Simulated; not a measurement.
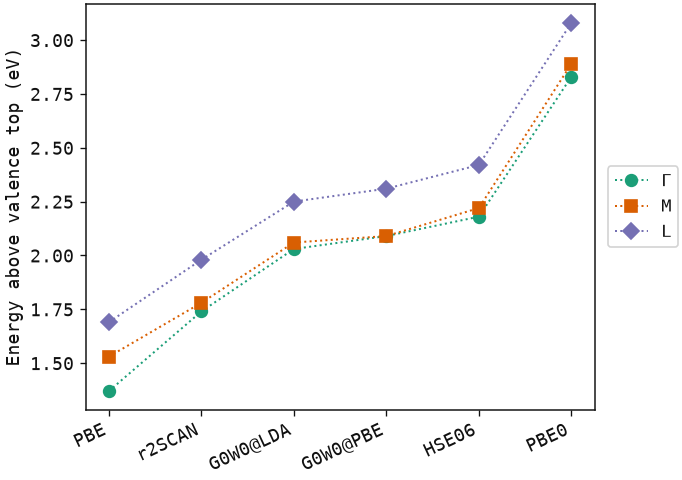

Lowest conduction level at each named k point, counted from the valence-band top at Γ, by several methods on one cell of wurtzite GaP, space group P6_3mc (No. 186), 4 atoms in the cell, relaxed with r2SCAN; a = 3.842 Å, c = 6.337 Å (hexagonal axes). All runs are without spin-orbit coupling and carry no moments.

**How do the methods rank at Γ?**

From low to high: PBE 1.37, r2SCAN 1.74, G0W0@LDA 2.03, G0W0@PBE 2.09, HSE06 2.18, PBE0 2.83 eV. Too close to rank are G0W0@LDA against G0W0@PBE (different GW settings) and G0W0@PBE against HSE06 (different meshes).

```
  method  program  Γ (eV)  M (eV)  L (eV)
     PBE  unnamed    1.37    1.53    1.69
  r2SCAN  unnamed    1.74    1.78    1.98
G0W0@LDA  unnamed    2.03    2.06    2.25
G0W0@PBE  unnamed    2.09    2.09    2.31
   HSE06  unnamed    2.18    2.22    2.42
    PBE0  unnamed    2.83    2.89    3.08
```

Settings. PBE: built-in PAW set, 12×12×4 k mesh, 420 eV cutoff, Fermi-Dirac smearing of 0.02 eV. r2SCAN: built-in PAW set, 12×12×4 k mesh, 500 eV cutoff, fixed occupations. G0W0@LDA: LDA, built-in PAW set, 6×6×2 k mesh, 420 eV cutoff, fixed occupations, G0W0 with empty bands 304, screening cutoff 140 eV and frequency treatment contour deformation. G0W0@PBE: PBE, built-in PAW set, 6×6×2 k mesh, 420 eV cutoff, fixed occupations, G0W0 with empty bands 241, screening cutoff 120 eV and frequency treatment contour deformation. HSE06: built-in PAW set, 6×6×4 k mesh, 420 eV cutoff, fixed occupations. PBE0: built-in PAW set, 6×6×4 k mesh, 420 eV cutoff, fixed occupations.

These are six of the 10 methods that were run on this cell. The usual form of GaP is zincblende. r2SCAN, G0W0@LDA, HSE06 and PBE0: the PAW data sets were made with another functional. LDA, GGA and most meta-GGA functionals understate gaps. G0W0@LDA and G0W0@PBE: the k mesh is coarse, so the values aren't converged. G0W0@LDA and G0W0@PBE: the filled d shell of Ga makes such GW gaps lie low. HSE06 and PBE0: the k mesh is thin for exact exchange. The GW runs differ in bands or cutoffs. The GW values are at finite bands, cutoffs and mesh, short of the basis limit.

Time and hardware: 6 timed runs behind this (inputs of 4 atoms) took 3 s to 4.4 min of wall time each (median 81 s), on 2 to 4 threads of Arm Neoverse V2. Of these: PBE single point, 3 s on 4 threads; r2SCAN single point, 5.8 s on 4 threads; HSE06 single point, 55 s on 4 threads; PBE0 single point, 1.8 min on 2 threads. Launch command of the longest: `dft run input.yaml --threads 2 --pin off --max-ram 3686MiB --backend cpu --events-out ev --progress --plain --runs-dir out`. Each time covers all that its run computed. The hosts were shared with other jobs. The program was a development build.
